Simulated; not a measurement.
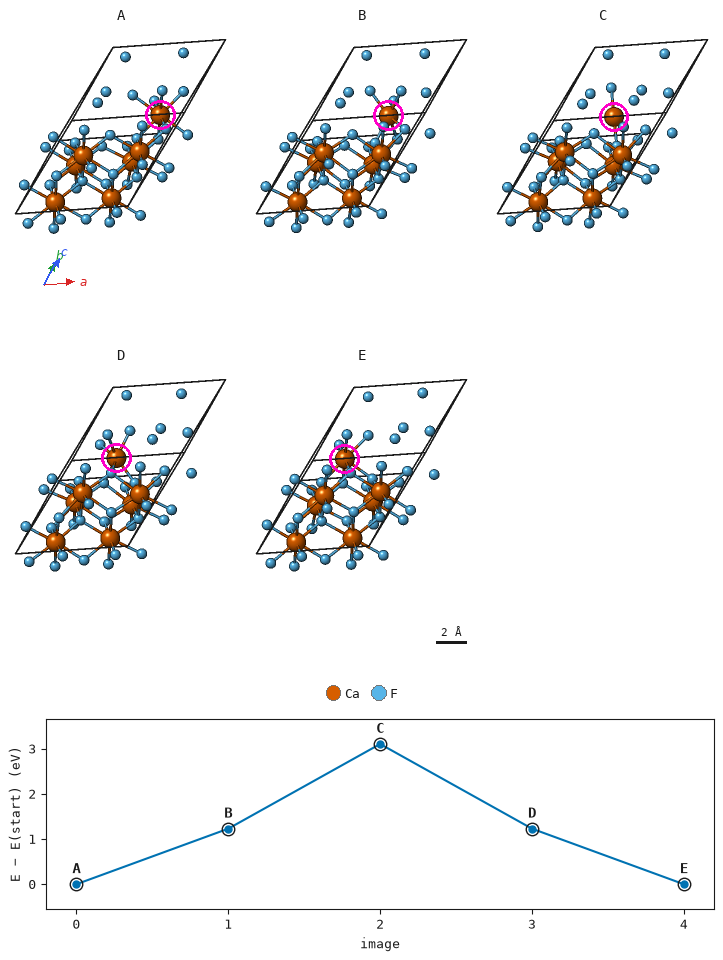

A search for the minimum-energy path of a defect cell of composition Ca7F16 (cell charge −2) with a Ca vacancy (23 atoms in the cell) by the nudged elastic band. Images are numbered from 0 (start) to 4 (end). Frames A to E are images 0, 1, 2, 3, 4. The picture is a ball-and-stick view of the reduced simulation cell (origin moved), seen from a free direction. The moving atom is ringed, with any periodic copies. Lengths and directions refer to the drawn axes. Bonds to atoms that aren't drawn are left out.

These are results of DFT PBE, scalar-relativistic, plane waves, PAW, not measurements. Settings: plane-wave cutoff 420 eV; k-point mesh 4 × 4 × 4; Gaussian smearing 0.05 eV; 3 movable images; climbing image from the first iteration; force threshold 0.05 eV/Å; iteration limit 60.

### Read off the barrier and say what moves.

The barrier is about 3.11 eV in both directions, with image 2 at the top; the ends have the same energy. It is a vacancy jump: a nearby atom moves into the empty site and leaves its own site empty. A Ca atom travels furthest, 3.90 Å from end to end, along −a, on a straight line. At the highest image its nearest neighbour (F) is 2.03 Å away, against 2.32 Å at the start, and the surrounding atoms stand up to 0.52 Å off the mean of their end positions. The band converged in 7 iterations. The largest component of the band force went from 28 to 0.046 eV/Å. The climbing image converged on the top of the path. Its curvatures weren't checked.

Limits of the set-up: the periodic images lie only 7.8 Å apart, so the values are limited by the cell's size; the cell is charged, on a uniform background, and energies carry no finite-size correction.

Cost: 21 min on 4 threads of Arm Neoverse V1, on a shared host, peak memory 3.9 GiB.
